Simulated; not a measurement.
Cell and atoms:

```yaml
crystal:
  lattice:
    - [4.39534, 0.00000, 0.00000]
    - [0.00000, 4.39534, 0.00000]
    - [0.00000, 0.00000, 6.46459]
  atoms:
    - { symbol: Ti, position: [0.50000, 0.00000, 0.25000] }
    - { symbol: Ti, position: [0.00000, 0.50000, 0.25000] }
    - { symbol: Ti, position: [0.00000, 0.00000, 0.00000] }
    - { symbol: Si, position: [0.50000, 0.50000, 0.00000] }
    - { symbol: Ti, position: [0.00000, 0.50000, 0.75000] }
    - { symbol: Ti, position: [0.50000, 0.00000, 0.75000] }
    - { symbol: Ti, position: [0.50000, 0.50000, 0.50000] }
    - { symbol: Si, position: [0.00000, 0.00000, 0.50000] }
```

Work out the structure from the coordinates.

The formula is Ti3Si. Its lattice is body-centred tetragonal, its space group I4/mmm (No. 139). Counting shared atoms by their share gives 6 Ti, 2 Si, or 8 atoms. Si bonds to 14 Ti at 2.73 to 3.23 Å. Ti takes two kinds of site: 4d with four Ti and four Si in a cubic arrangement (2.73 Å to Ti, 2.73 Å to Si); 2a with eight Ti and six Si (2.73 Å to Ti, 3.11 to 3.23 Å to Si). Some metal-metal contacts may not be counted. The bonds build a three-dimensional framework.

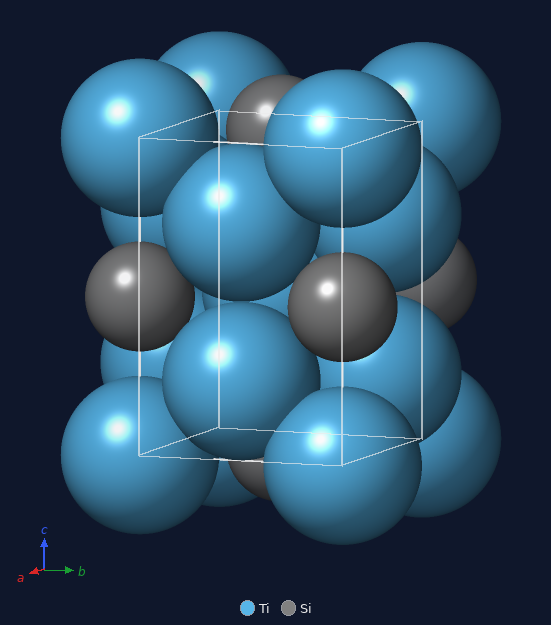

The figure gives a space-filling picture of the atoms, viewed slightly off an axis. One conventional unit cell is framed, with atoms on its boundary repeated. Colours: titanium blue, silicon grey.

The initial geometry was a structure listed in the Materials Project. The cell was then strained or its atoms displaced on purpose. It went into a calculation with the program.

At this level of theory the cell isn't at rest (stretched, at -5 GPa), so its distances can differ from those at equilibrium, the more so the softer the solid.

Cost: the PBEsol single point behind this (4 atoms in its input) took 52 s on one thread of Intel Xeon Platinum 8488C (Sapphire Rapids), with a peak memory of 0.88 GiB. Command: `dft run input.yaml --threads 1 --pin off --max-ram 2560MiB --backend cpu --events-out ev --progress --plain --runs-dir out`. The host was shared with other jobs. The program was a development build.
